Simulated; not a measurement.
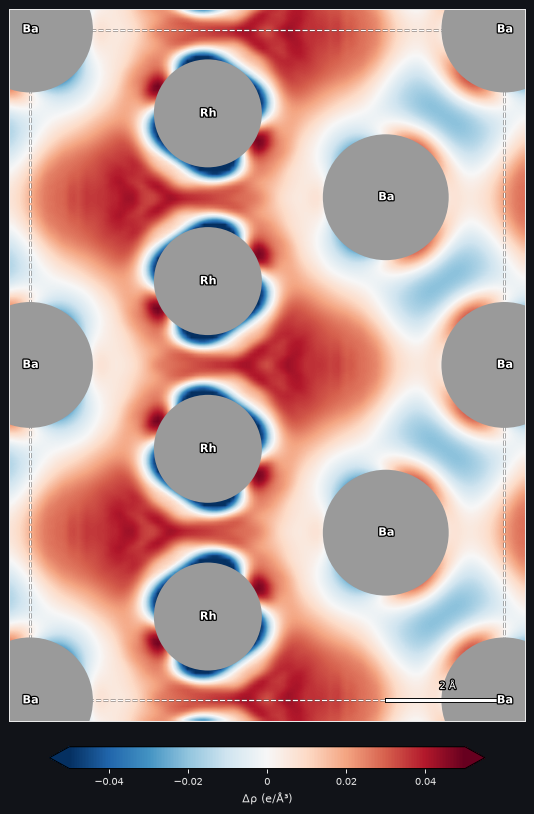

The picture shows: BaRh2. Deformation density (self-consistent density less superposed neutral spherical atoms): a map on the (011) plane of the conventional cell, with grey discs over the atomic cores. Cores are masked to 1.0 Å (Ba) and 0.9 Å (Rh).

Space group Fd-3m; spin-polarised. Net moment 0.6 μB in the 6-atom cell of the calculation; other magnetic orders weren't tried. The cell comes from a database of computed structures, not from a measurement.

These are results of DFT PBE, scalar-relativistic, plane waves, PAW, not measurements.

In a PAW calculation such maps are meaningful between the atoms, not at the nuclei.

Describe the bonding charge.

Rh–Rh (2.80 Å): Δρ is +0.03 e/Å³ at the midpoint.
- Ba–Rh (3.28 Å): Δρ is +0.010 e/Å³ at the midpoint.
- Ba–Ba (3.43 Å): Δρ is −0.02 e/Å³ at the midpoint.
- Over the whole cell, outside the masked cores, the largest gain lies at the edge of the masked core of Rh, and the largest loss lies there too, in other directions.
- The rearranged charge, half the integral of |Δρ|, is about 0.25 e an atom.
- Bader charges: Ba +1.06 and Rh −0.53 e. Among metals such charges hang on how the charge between the atoms is shared out.

The run behind this (6 atoms in its input) took 56 s of wall time on 2 threads of Arm Neoverse N1, with a peak memory of 0.61 GiB. Launch command: `dft run input.yaml --threads 2 --pin off --max-ram 4096MiB --backend cpu --events-out ev --progress --plain --runs-dir out`. The host was shared with other jobs. The program was a development build.
